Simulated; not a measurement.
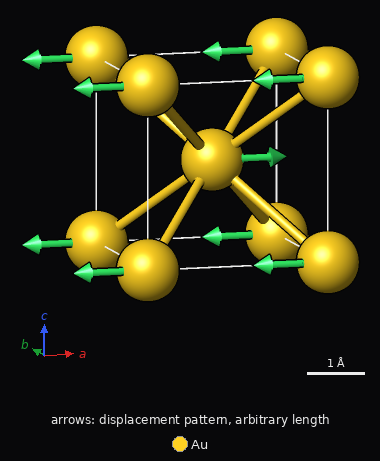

The lowest mode of a crystal of Au, space group Im-3m (No. 229), at the zone centre of a doubled cell. The green arrows are the displacements of the atoms (eigenvector over the root of the mass), of arbitrary overall length and sign. Style: ball-and-stick. Shown: the conventional cell, slightly off an axis. Lengths and directions refer to the drawn axes.

The calculation used DFT PBEsol, scalar-relativistic, plane waves, PAW.

Input
```yaml
crystal:
  lattice:
    - [0.0, -3.314538, 0.0]
    - [-3.314538, 0.0, 0.0]
    - [0.0, 0.0, -3.314538]
  atoms:
    - { symbol: Au, position: [0.5, 0.5, 0.5] }
    - { symbol: Au, position: [0.0, 0.0, 0.0] }
basis:
  ecutwfc: 420
kpoints:
  mp_grid: { grid: [14, 14, 14] }
hamiltonian:
  xc: pbesol
scf:
  occupations: { method: gaussian, width: 0.15 }
output:
  eigenvalues: true
phonons:
  method: fd
  supercell: [1, 1, 1]
  amplitude: 0.02
  eigenvectors: true
  dielectric: false
```

Launched with:
```bash
dft run input.yaml --threads 2 --pin off --max-ram 5120MiB --backend cpu --events-out ev --progress --plain --runs-dir out
```

Q: Is the structure stable against all modes at this point?

A: Yes: this softest mode has a real frequency, and so have all others here. That speaks for this wave vector alone: the rest of the zone isn't judged here. This is a triply degenerate mode (one member of the set is drawn) at 114 cm⁻¹, the only level (the three translations aside). All motion is along a; atoms of one kind move against one another, with no net shift of their sublattice. It changes sign from one half of the doubled cell to the other: it belongs to the zone boundary, q = (1/2, 1/2, 1/2) in the reciprocal vectors of the undoubled cell.

The PBEsol phonon run behind this took 11 s of wall time on 2 threads of Arm Neoverse V2, with a peak memory of 0.52 GiB. The host was shared, and the program was a development build.
